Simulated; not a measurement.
NbP₂

```
CELL_PARAMETERS angstrom
-4.43591 1.64713 -0.00157
0.00000 -6.58853 0.00000
0.76271 1.64713 6.60748
ATOMIC_POSITIONS crystal
Nb 0.11893 0.97955 0.79926
Nb 0.11893 0.47955 0.79926
Nb 0.88107 0.02045 0.20074
Nb 0.88107 0.52045 0.20074
P 0.70756 0.15220 0.90123
P 0.70756 0.65220 0.90123
P 0.29244 0.84780 0.09877
P 0.29244 0.34780 0.09877
P 0.25993 0.19658 0.52639
P 0.25993 0.69658 0.52639
P 0.74007 0.80342 0.47361
P 0.74007 0.30342 0.47361
```

Space group C2/m; a structure from a database of computed crystals, not necessarily the ambient phase.

Level of theory: DFT r2SCAN, scalar-relativistic, plane waves, PAW.

In a PAW calculation such maps are meaningful between the atoms, not at the nuclei.

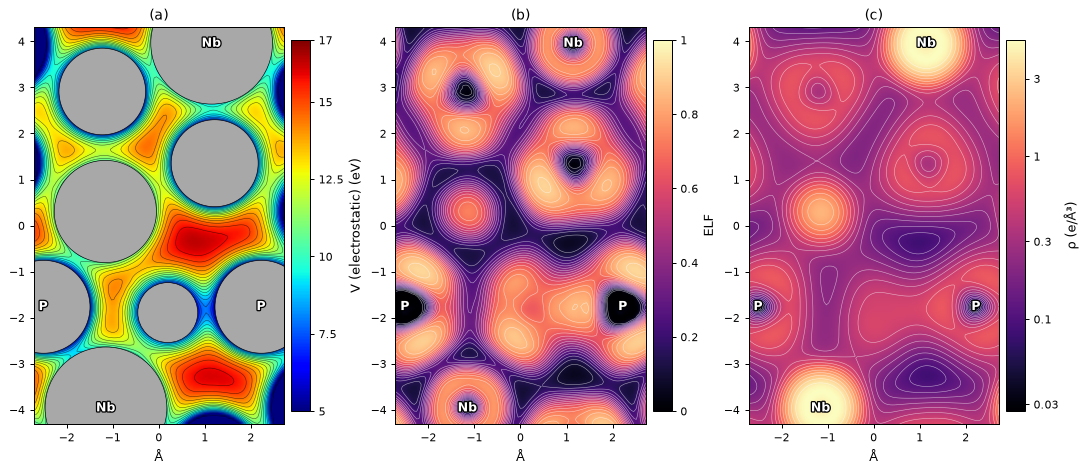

Figure 1. (a) electrostatic potential energy of an electron; (b) electron localisation function; (c) valence electron density on the (011̄) plane of the calculation cell. Grey discs cover the atomic cores in the potential map.

Q: Describe what can be read from this map.

A:
- The plane passes through Nb and P nuclei.
- Atoms just off the plane (Nb, 0.7 Å away and P, 0.4 Å away) can leave unmarked features too.
- Nb–P (2.58 Å): the density is about 0.45 e/Å³ at the midpoint; the ELF peaks at about 0.90 in the valence shell of P, 0.8 Å from its nucleus, and is about 0.50 at the midpoint.
- Between the atoms the lowest density in this plane is 0.08 e/Å³.
- The features right at Nb lie inside the PAW spheres, where the map follows smoothed inner orbitals and isn't to be read closely.
- Outside the cores the potential energy rises away from the atoms and is highest about 1.8 Å from the nearest atoms; its zero is arbitrary.

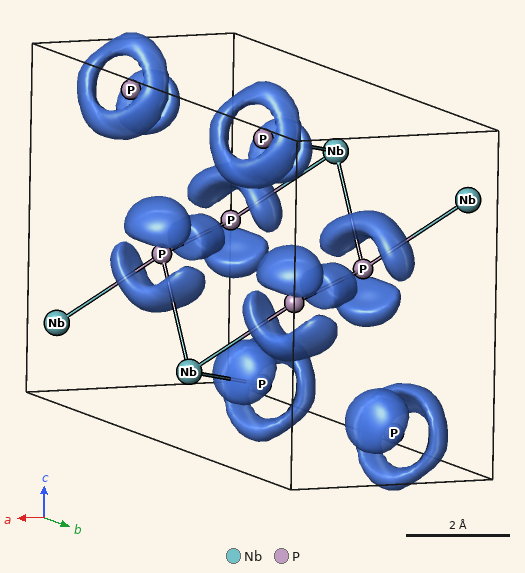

Figure 2. Isosurface of the electron localisation function at 0.8 (blue), seen at an oblique angle. Core shells and regions of very low density are left out. Sticks mark near contacts.

Q: What do the ELF domains correspond to?

A: The ELF exceeds this value in two regions between bonded P–P atoms, eight lobes of the valence shell of P pointing towards Nb (polar bonds) and eight regions wrapped around P (the valence shell of each), counted in one cell of 12 atoms. Any copies at cell faces, edges or corners count once. Along the contacts the grid gives the following. P–P (2.20 Å): the ELF peaks at about 0.90 between the atoms.

Q: Metal or insulator at this level of theory?

A: It has no gap at the Fermi level in this calculation.

Time and hardware: the r2SCAN cell relaxation behind this (12 atoms in its input) took 3.4 min on 2 threads of virtual AMD Turin (Zen 5), with a peak memory of 1.9 GiB. Command: `dft run input.yaml --threads 2 --pin off --max-ram 5120MiB --backend cpu --events-out ev --progress --plain --runs-dir out`. The host was shared, and the program was a development build.
